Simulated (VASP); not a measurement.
## Optical-spectrum calculation of AgI (part 2 of 4)

AgI (2 atoms in the cell); Kohn-Sham DFT of a periodic cell, LAK, spin-orbit coupling, VASP PAW PBE potentials, materialsproject, no spin polarisation (VASP 6.6.1); cutoff 520 eV, 6×6×6 k-mesh, fermi-dirac of 0.1 eV. The structure derives from a Materials Project entry. It belongs to a series of runs on one base structure; here: volume scaled by 0.96.

Geometry of the input (Å; fractional positions):
```
0.0000  3.0428  3.0428
3.0428  0.0000  3.0428
3.0428  3.0428  0.0000
I  0.5000  0.5000  0.5000
Ag 0.0000  0.0000  0.0000
```

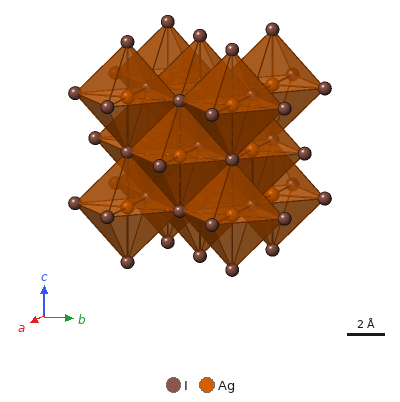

Fig. 1: The structure (polyhedral view of the cell 4 times as large as that of the calculation, set on its symmetry axes, seen slightly off an axis; polyhedra are completed across the faces of the cell).

Parts of OUTCAR, continued:
```
 -----------------------------------------------------------------------------
  energy-cutoff  :      520.00
  volume of cell :       56.35
      direct lattice vectors                 reciprocal lattice vectors
     0.000000000  3.042812457  3.042812457    -0.164321662  0.164321662  0.164321662
     3.042812457  0.000000000  3.042812457     0.164321662 -0.164321662  0.164321662
     3.042812457  3.042812457  0.000000000     0.164321662  0.164321662 -0.164321662

 POSITION                                       TOTAL-FORCE (eV/Angst)
 -----------------------------------------------------------------------------------
      3.04281      3.04281      3.04281         0.000000      0.000000     -0.000000
      0.00000      0.00000      0.00000        -0.000000     -0.000000      0.000000
 -----------------------------------------------------------------------------------
    total drift:                                0.000000     -0.000000     -0.000000

  FREE ENERGIE OF THE ION-ELECTRON SYSTEM (eV)
  ---------------------------------------------------
  free  energy   TOTEN  =        59.9934037750 eV

  energy  without entropy=       59.9936157559  energy(sigma->0) =       59.99350977

 electrical conductivity sigma (Mega S m-1) (frequency dependency in vasprun.xml)
  --------------------------------------------------------------------------------------
       0.000       0.000      -0.000
       0.000       0.000       0.000
      -0.000       0.000       0.000

  frequency dependent IMAGINARY DIELECTRIC FUNCTION (independent particle, no local field effects) density-density
     E(ev)      X         Y         Z        XY        YZ        ZX
  --------------------------------------------------------------------------------------------------------------
     0.00000     0.00000     0.00000     0.00000     0.00000     0.00000     0.00000
     0.60806     0.02520     0.02520     0.02520    -0.00000    -0.00000    -0.00000
     1.21612     0.05354     0.05354     0.05354    -0.00000    -0.00000    -0.00000
     1.82418     0.10029     0.10029     0.10029    -0.00000    -0.00000    -0.00000
     2.43225     0.20990     0.20990     0.20990    -0.00000    -0.00000    -0.00000
     3.04031     0.97632     0.97632     0.97632    -0.00000    -0.00000     0.00000
     3.64837     3.48074     3.48074     3.48074    -0.00000    -0.00000     0.00000
     4.25643    11.92867    11.92867    11.92867    -0.00000    -0.00000    -0.00000
     4.86449    12.39357    12.39357    12.39357     0.00000     0.00000    -0.00000
     5.47255     5.05380     5.05380     5.05380     0.00000     0.00000    -0.00000
     6.08061     4.10756     4.10756     4.10756     0.00000     0.00000    -0.00000
     6.68868     6.24234     6.24234     6.24234     0.00000    -0.00000     0.00000
     7.29674     5.20492     5.20492     5.20492     0.00000     0.00000    -0.00000
     7.90480     4.32158     4.32158     4.32158     0.00000     0.00000    -0.00000
     8.51286     4.04966     4.04966     4.04966    -0.00000     0.00000    -0.00000
     9.12092     4.18314     4.18314     4.18314    -0.00000    -0.00000     0.00000
     9.72898     3.21995     3.21995     3.21995    -0.00000    -0.00000     0.00000
    10.33704     2.79123     2.79123     2.79123     0.00000     0.00000    -0.00000
    10.94511     3.05972     3.05972     3.05972     0.00000     0.00000     0.00000
    11.55317     1.69150     1.69150     1.69150    -0.00000    -0.00000     0.00000
    12.16123     1.38940     1.38940     1.38940    -0.00000    -0.00000     0.00000
    12.76929     1.33933     1.33933     1.33933     0.00000    -0.00000     0.00000
    13.37735     1.11267     1.11267     1.11267    -0.00000    -0.00000    -0.00000
    13.98541     0.73536     0.73536     0.73536    -0.00000    -0.00000    -0.00000
    14.59347     0.94416     0.94416     0.94416     0.00000    -0.00000    -0.00000
    15.20154     0.98948     0.98948     0.98948     0.00000    -0.00000    -0.00000
    15.80960     0.73616     0.73616     0.73616    -0.00000    -0.00000     0.00000
    16.41766     0.85750     0.85750     0.85750    -0.00000    -0.00000     0.00000
    17.02572     0.86103     0.86103     0.86103    -0.00000    -0.00000    -0.00000
    17.63378     0.81276     0.81276     0.81276    -0.00000     0.00000    -0.00000
    18.24184     0.65341     0.65341     0.65341     0.00000    -0.00000    -0.00000
    18.84990     0.55934     0.55934     0.55934     0.00000    -0.00000    -0.00000
    19.45797     0.52431     0.52431     0.52431    -0.00000    -0.00000    -0.00000
    20.06603     0.55092     0.55092     0.55092    -0.00000    -0.00000    -0.00000
    20.67409     0.49232     0.49232     0.49232     0.00000     0.00000     0.00000
    21.28215     0.44844     0.44844     0.44844     0.00000    -0.00000     0.00000
    21.89021     0.39024     0.39024     0.39024     0.00000     0.00000    -0.00000
    22.49827     0.30527     0.30527     0.30527    -0.00000     0.00000    -0.00000
    23.10634     0.33686     0.33686     0.33686     0.00000    -0.00000    -0.00000
    23.71440     0.32940     0.32940     0.32940    -0.00000    -0.00000     0.00000
    24.32246     0.33078     0.33078     0.33078     0.00000    -0.00000     0.00000
    24.93052     0.34400     0.34400     0.34400     0.00000    -0.00000     0.00000
    25.53858     0.35492     0.35492     0.35492     0.00000    -0.00000     0.00000
    26.14664     0.29739     0.29739     0.29739    -0.00000    -0.00000     0.00000
    26.75470     0.23969     0.23969     0.23969     0.00000     0.00000    -0.00000
    27.36277     0.27792     0.27792     0.27792     0.00000    -0.00000    -0.00000
    27.97083     0.27271     0.27271     0.27271    -0.00000     0.00000     0.00000
    28.57889     0.26814     0.26814     0.26814     0.00000     0.00000     0.00000
    29.18695     0.31309     0.31309     0.31309    -0.00000    -0.00000     0.00000
    29.79501     0.35822     0.35822     0.35822    -0.00000    -0.00000     0.00000
    30.40307     0.33998     0.33998     0.33998     0.00000    -0.00000    -0.00000
    31.01113     0.29579     0.29579     0.29579     0.00000     0.00000    -0.00000
    31.61920     0.28849     0.28849     0.28849     0.00000    -0.00000    -0.00000
    32.22726     0.27014     0.27014     0.27014    -0.00000    -0.00000     0.00000
    32.83532     0.28043     0.28043     0.28043    -0.00000    -0.00000     0.00000
    33.44338     0.24577     0.24577     0.24577     0.00000     0.00000     0.00000
    34.05144     0.27419     0.27419     0.27419    -0.00000    -0.00000    -0.00000
    34.65950     0.23555     0.23555     0.23555    -0.00000    -0.00000     0.00000
    35.26756     0.25549     0.25549     0.25549    -0.00000    -0.00000    -0.00000
    35.87563     0.19799     0.19799     0.19799    -0.00000    -0.00000    -0.00000
    36.48369     0.20823     0.20823     0.20823     0.00000    -0.00000     0.00000
    37.09175     0.21913     0.21913     0.21913     0.00000     0.00000    -0.00000
    37.69981     0.21319     0.21319     0.21319    -0.00000     0.00000     0.00000
    38.30787     0.17954     0.17954     0.17954    -0.00000     0.00000     0.00000
    38.91593     0.14629     0.14629     0.14629    -0.00000    -0.00000     0.00000
    39.52399     0.07448     0.07448     0.07448     0.00000    -0.00000     0.00000
    40.13206     0.02906     0.02906     0.02906    -0.00000    -0.00000     0.00000
    40.74012     0.01303     0.01303     0.01303    -0.00000    -0.00000     0.00000
    41.34818     0.00554     0.00554     0.00554    -0.00000    -0.00000    -0.00000
    41.95624     0.00383     0.00383     0.00383    -0.00000    -0.00000    -0.00000
    42.56430     0.00321     0.00321     0.00321    -0.00000    -0.00000    -0.00000
    43.17236     0.00311     0.00311     0.00311    -0.00000    -0.00000    -0.00000
    43.78042     0.00283     0.00283     0.00283    -0.00000    -0.00000    -0.00000
    44.38849     0.00249     0.00249     0.00249    -0.00000    -0.00000    -0.00000
    44.99655     0.00232     0.00232     0.00232    -0.00000    -0.00000    -0.00000
    45.60461     0.00222     0.00222     0.00222    -0.00000    -0.00000    -0.00000
    46.21267     0.00193     0.00193     0.00193    -0.00000    -0.00000    -0.00000
    46.82073     0.00188     0.00188     0.00188    -0.00000    -0.00000    -0.00000
    47.42879     0.00176     0.00176     0.00176    -0.00000    -0.00000    -0.00000
    48.03685     0.00170     0.00170     0.00170    -0.00000    -0.00000    -0.00000
    48.64492     0.00159     0.00159     0.00159    -0.00000    -0.00000    -0.00000
    49.25298     0.00118     0.00118     0.00118    -0.00000    -0.00000    -0.00000
    49.86104     0.00096     0.00096     0.00096    -0.00000    -0.00000    -0.00000
    50.46910     0.00089     0.00089     0.00089    -0.00000    -0.00000    -0.00000
    51.07716     0.00084     0.00084     0.00084    -0.00000    -0.00000    -0.00000
    51.68522     0.00079     0.00079     0.00079    -0.00000    -0.00000    -0.00000
    52.29328     0.00075     0.00075     0.00075    -0.00000    -0.00000    -0.00000
    52.90135     0.00071     0.00071     0.00071    -0.00000    -0.00000    -0.00000
    53.50941     0.00068     0.00068     0.00068    -0.00000    -0.00000    -0.00000
    54.11747     0.00065     0.00065     0.00065    -0.00000    -0.00000    -0.00000
    54.72553     0.00062     0.00062     0.00062    -0.00000    -0.00000    -0.00000
    55.33359     0.00059     0.00059     0.00059    -0.00000    -0.00000    -0.00000
    55.94165     0.00056     0.00056     0.00056    -0.00000    -0.00000    -0.00000
    56.54971     0.00054     0.00054     0.00054    -0.00000    -0.00000    -0.00000
    57.15778     0.00052     0.00052     0.00052    -0.00000    -0.00000    -0.00000
    57.76584     0.00050     0.00050     0.00050    -0.00000    -0.00000    -0.00000
    58.37390     0.00048     0.00048     0.00048    -0.00000    -0.00000    -0.00000
    58.98196     0.00046     0.00046     0.00046    -0.00000    -0.00000    -0.00000
    59.59002     0.00044     0.00044     0.00044    -0.00000    -0.00000    -0.00000
    60.19808     0.00043     0.00043     0.00043    -0.00000    -0.00000    -0.00000

  frequency dependent      REAL DIELECTRIC FUNCTION (independent particle, no local field effects) density-density
     E(ev)        X           Y           Z          XY          YZ          ZX
  --------------------------------------------------------------------------------------------------------------
     0.00000     6.25996     6.25996     6.25996    -0.00000    -0.00000    -0.00000
     0.60806     6.32830     6.32830     6.32830    -0.00000    -0.00000    -0.00000
     1.21612     6.55746     6.55746     6.55746    -0.00000    -0.00000    -0.00000
     1.82418     7.00927     7.00927     7.00927    -0.00000    -0.00000    -0.00000
     2.43225     7.87653     7.87653     7.87653    -0.00000    -0.00000    -0.00000
     3.04031     9.53394     9.53394     9.53394    -0.00000    -0.00000    -0.00000
     3.64837    13.15214    13.15214    13.15214    -0.00000    -0.00000     0.00000
     4.25643     9.19160     9.19160     9.19160     0.00000     0.00000    -0.00000
     4.86449     0.01146     0.01146     0.01146     0.00000     0.00000    -0.00000
     5.47255    -0.16817    -0.16817    -0.16817     0.00000    -0.00000     0.00000
     6.08061     1.76304     1.76304     1.76304    -0.00000    -0.00000     0.00000
     6.68868     1.01904     1.01904     1.01904     0.00000     0.00000    -0.00000
     7.29674    -0.07597    -0.07597    -0.07597    -0.00000     0.00000     0.00000
     7.90480     0.54934     0.54934     0.54934     0.00000    -0.00000     0.00000
     8.51286     0.63453     0.63453     0.63453     0.00000    -0.00000     0.00000
     9.12092    -0.12873    -0.12873    -0.12873     0.00000    -0.00000     0.00000
     9.72898    -0.89187    -0.89187    -0.89187     0.00000    -0.00000     0.00000
    10.33704    -0.45176    -0.45176    -0.45176     0.00000     0.00000     0.00000
    10.94511    -0.93449    -0.93449    -0.93449     0.00000     0.00000    -0.00000
    11.55317    -1.11223    -1.11223    -1.11223     0.00000    -0.00000     0.00000
    12.16123    -0.66099    -0.66099    -0.66099    -0.00000    -0.00000     0.00000
    12.76929    -0.50183    -0.50183    -0.50183    -0.00000     0.00000     0.00000
    13.37735    -0.57267    -0.57267    -0.57267    -0.00000    -0.00000    -0.00000
    13.98541    -0.16156    -0.16156    -0.16156     0.00000     0.00000     0.00000
    14.59347     0.19500     0.19500     0.19500     0.00000     0.00000     0.00000
    15.20154    -0.00734    -0.00734    -0.00734     0.00000    -0.00000     0.00000
    15.80960     0.10187     0.10187     0.10187     0.00000    -0.00000     0.00000
    16.41766     0.17245     0.17245     0.17245    -0.00000    -0.00000     0.00000
    17.02572     0.24514     0.24514     0.24514     0.00000     0.00000     0.00000
    17.63378     0.11560     0.11560     0.11560     0.00000    -0.00000     0.00000
    18.24184     0.16858     0.16858     0.16858    -0.00000    -0.00000     0.00000
    18.84990     0.12773     0.12773     0.12773    -0.00000    -0.00000     0.00000
    19.45797     0.34818     0.34818     0.34818    -0.00000    -0.00000     0.00000
    20.06603     0.22533     0.22533     0.22533     0.00000     0.00000     0.00000
    20.67409     0.31135     0.31135     0.31135     0.00000     0.00000     0.00000
    21.28215     0.38342     0.38342     0.38342     0.00000     0.00000     0.00000
    21.89021     0.34014     0.34014     0.34014    -0.00000    -0.00000     0.00000
    22.49827     0.42796     0.42796     0.42796     0.00000    -0.00000     0.00000
    23.10634     0.49086     0.49086     0.49086     0.00000     0.00000     0.00000
    23.71440     0.55950     0.55950     0.55950    -0.00000     0.00000     0.00000
    24.32246     0.50088     0.50088     0.50088     0.00000     0.00000    -0.00000
    24.93052     0.55151     0.55151     0.55151    -0.00000     0.00000     0.00000
    25.53858     0.57922     0.57922     0.57922    -0.00000    -0.00000     0.00000
    26.14664     0.51643     0.51643     0.51643     0.00000     0.00000    -0.00000
    26.75470     0.60097     0.60097     0.60097     0.00000     0.00000     0.00000
    27.36277     0.61777     0.61777     0.61777     0.00000     0.00000    -0.00000
    27.97083     0.65132     0.65132     0.65132     0.00000     0.00000    -0.00000
    28.57889     0.70478     0.70478     0.70478    -0.00000    -0.00000     0.00000
    29.18695     0.68570     0.68570     0.68570    -0.00000     0.00000     0.00000
    29.79501     0.67829     0.67829     0.67829     0.00000     0.00000    -0.00000
    30.40307     0.62864     0.62864     0.62864     0.00000     0.00000    -0.00000
    31.01113     0.60748     0.60748     0.60748    -0.00000    -0.00000    -0.00000
    31.61920     0.67295     0.67295     0.67295     0.00000    -0.00000     0.00000
    32.22726     0.59933     0.59933     0.59933    -0.00000     0.00000     0.00000
    32.83532     0.62403     0.62403     0.62403    -0.00000    -0.00000     0.00000
    33.44338     0.63289     0.63289     0.63289    -0.00000    -0.00000    -0.00000
    34.05144     0.64095     0.64095     0.64095     0.00000     0.00000     0.00000
    34.65950     0.63693     0.63693     0.63693    -0.00000    -0.00000     0.00000
    35.26756     0.63612     0.63612     0.63612    -0.00000    -0.00000     0.00000
    35.87563     0.61334     0.61334     0.61334     0.00000     0.00000     0.00000
    36.48369     0.63584     0.63584     0.63584     0.00000     0.00000     0.00000
    37.09175     0.62713     0.62713     0.62713     0.00000     0.00000     0.00000
    37.69981     0.59979     0.59979     0.59979     0.00000     0.00000    -0.00000
    38.30787     0.59651     0.59651     0.59651     0.00000    -0.00000     0.00000
    38.91593     0.54425     0.54425     0.54425     0.00000    -0.00000     0.00000
    39.52399     0.55769     0.55769     0.55769     0.00000     0.00000     0.00000
    40.13206     0.60046     0.60046     0.60046     0.00000     0.00000    -0.00000
    40.74012     0.63820     0.63820     0.63820     0.00000     0.00000    -0.00000
    41.34818     0.66990     0.66990     0.66990     0.00000     0.00000     0.00000
    41.95624     0.69381     0.69381     0.69381     0.00000     0.00000     0.00000
    42.56430     0.71254     0.71254     0.71254     0.00000     0.00000     0.00000
    43.17236     0.72835     0.72835     0.72835     0.00000     0.00000     0.00000
    43.78042     0.74162     0.74162     0.74162     0.00000     0.00000     0.00000
    44.38849     0.75342     0.75342     0.75342     0.00000     0.00000     0.00000
    44.99655     0.76422     0.76422     0.76422     0.00000     0.00000     0.00000
    45.60461     0.77398     0.77398     0.77398     0.00000     0.00000     0.00000
    46.21267     0.78268     0.78268     0.78268     0.00000     0.00000     0.00000
    46.82073     0.79082     0.79082     0.79082     0.00000     0.00000     0.00000
    47.42879     0.79854     0.79854     0.79854     0.00000     0.00000     0.00000
    48.03685     0.80552     0.80552     0.80552     0.00000     0.00000     0.00000
    48.64492     0.81182     0.81182     0.81182     0.00000     0.00000     0.00000
    49.25298     0.81794     0.81794     0.81794     0.00000     0.00000     0.00000
    49.86104     0.82398     0.82398     0.82398     0.00000     0.00000     0.00000
    50.46910     0.82958     0.82958     0.82958     0.00000     0.00000     0.00000
    51.07716     0.83483     0.83483     0.83483     0.00000     0.00000     0.00000
    51.68522     0.83979     0.83979     0.83979     0.00000     0.00000     0.00000
    52.29328     0.84448     0.84448     0.84448     0.00000     0.00000     0.00000
    52.90135     0.84894     0.84894     0.84894     0.00000     0.00000     0.00000
    53.50941     0.85317     0.85317     0.85317     0.00000     0.00000     0.00000
    54.11747     0.85721     0.85721     0.85721     0.00000     0.00000     0.00000
    54.72553     0.86105     0.86105     0.86105     0.00000     0.00000     0.00000
    55.33359     0.86473     0.86473     0.86473     0.00000     0.00000     0.00000
    55.94165     0.86824     0.86824     0.86824     0.00000     0.00000     0.00000
    56.54971     0.87160     0.87160     0.87160     0.00000     0.00000     0.00000
    57.15778     0.87482     0.87482     0.87482     0.00000     0.00000     0.00000
    57.76584     0.87791     0.87791     0.87791     0.00000     0.00000     0.00000
    58.37390     0.88087     0.88087     0.88087     0.00000     0.00000     0.00000
    58.98196     0.88372     0.88372     0.88372     0.00000     0.00000     0.00000
    59.59002     0.88646     0.88646     0.88646     0.00000     0.00000     0.00000
    60.19808     0.88909     0.88909     0.88909     0.00000     0.00000     0.00000
```

The VASP run behind this (2 atoms in its input) took 19 min of wall time on one MPI rank of Intel Xeon Platinum 8375C (Ice Lake). The command was `mpirun -np 1 vasp_ncl > vasp.out`. The host was shared with other jobs, which can slow a run.
